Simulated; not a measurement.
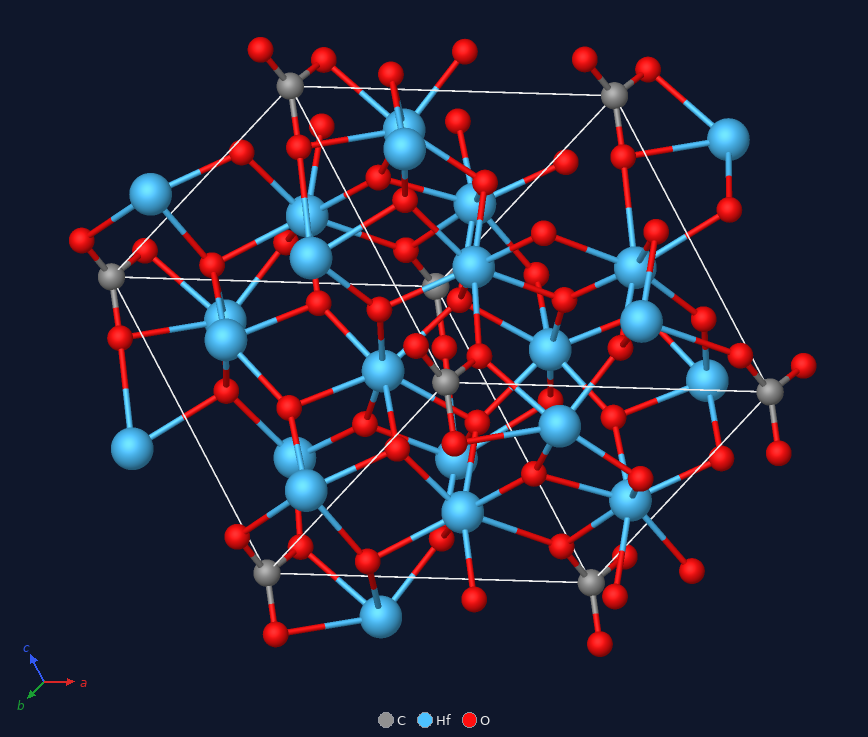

A ball-and-stick rendering, viewed from a general direction. The edges of the simulation cell are marked. Periodic images bonded to atoms of the box are shown as well.

The formula is Hf₇CO₁₆. The space group is P1: only translations remain. Atoms per cell: 24 (7 Hf, 1 C, 16 O). C bonds to three O in a distorted trigonal planar arrangement. Hf bonds to seven O. Some metal-metal contacts may not be counted. The bonds build a three-dimensional framework.

Provenance: a structure listed in the Materials Project, repeated into a supercell with a point defect put in. The atoms were relaxed in a fixed cell with DFT PBEsol, scalar-relativistic, plane waves, PAW.

Time and hardware: the PBEsol relaxation behind this (24 atoms in its input) took 1.8 min of wall time on 8 threads of Arm Neoverse V1, with a peak memory of 1.2 GiB. The host was shared, so the time is rough. The program was a development build.
